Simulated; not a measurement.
The coordinates of a crystal:

```
Ga As
1.0
     4.00100    0.00000    0.00000
     0.00000    5.65828    0.00000
     0.00000    0.00000   25.00251
Ga As
6 6
Direct
  0.50000 0.50000 0.29997
  0.00000 0.00000 0.37998
  0.50000 0.50000 0.45999
  0.00000 0.00000 0.54001
  0.50000 0.50000 0.62002
  0.00000 0.00000 0.70003
  0.00000 0.25000 0.29997
  0.50000 0.75000 0.37998
  0.00000 0.25000 0.45999
  0.50000 0.75000 0.54001
  0.00000 0.25000 0.62002
  0.50000 0.75000 0.70003
```

Question: Work out the structure from the coordinates.

Answer: Its composition is GaAs. Cell content 6 Ga, 6 As; Z = 6. Ga takes three kinds of site: two a cell with three As in a trigonal pyramidal arrangement at 2.45 Å; two a cell with four As in a tetrahedral arrangement at 2.45 Å; two a cell with four As in a tetrahedral arrangement at 2.45 Å. As takes three kinds of site: two a cell with three Ga in a trigonal pyramidal arrangement at 2.45 Å; two a cell with four Ga in a tetrahedral arrangement at 2.45 Å; two a cell with four Ga in a tetrahedral arrangement at 2.45 Å. The contacts within bonding distance build GaAs layers parallel to (001).

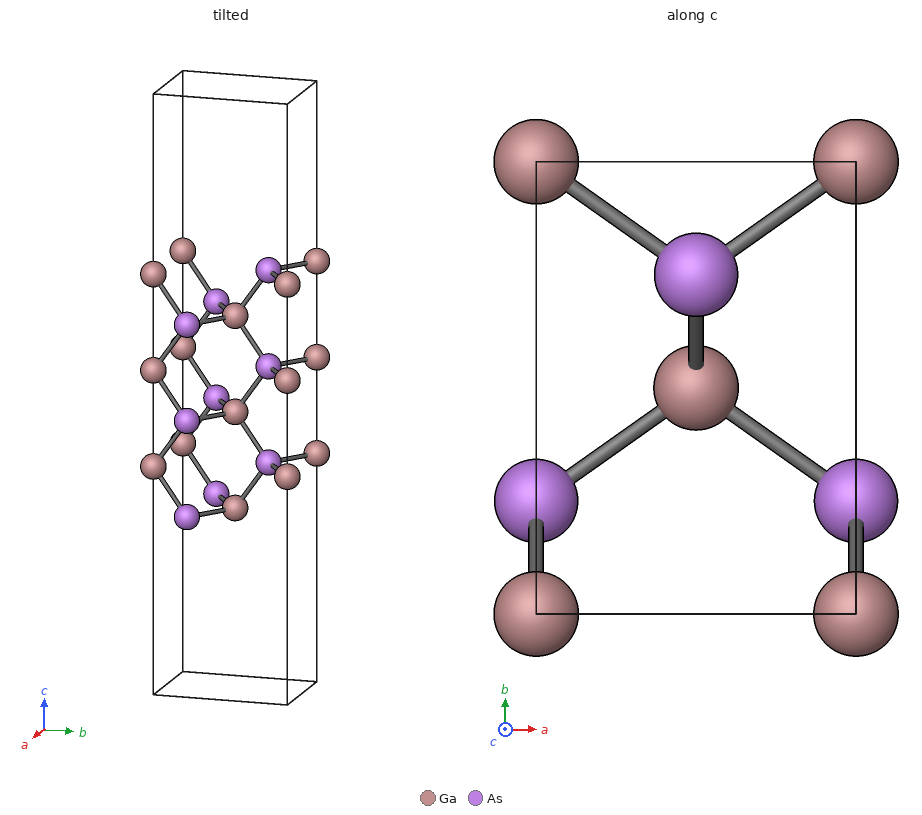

The figure gives a ball-and-stick picture of the atoms, viewed slightly off an axis and along the c axis. The simulation cell is outlined; an atom on or near a face, edge or corner is repeated at each equivalent position. Colours: gallium pink, arsenic purple.

It goes back to a structure based on an entry of the Crystallography Open Database, from which, or from its relaxed cell, a slab was cut. Earlier steps of the study may have refined or changed the cell and positions. It went into a calculation with the program.

At this level of theory the cell isn't at rest (force components up to 1.3 eV/Å), so its distances can differ from those at equilibrium, the more so the softer the solid.

The PBEsol single point behind this (12 atoms in its input) took 3.4 min on one thread of AMD EPYC 7R43 (Zen 3), with a peak memory of 1.2 GiB. The command was `dft run input.yaml --threads 1 --pin off --max-ram 2560MiB --backend cpu --events-out ev --progress --plain --runs-dir out`. The host was shared, and the program was a development build.
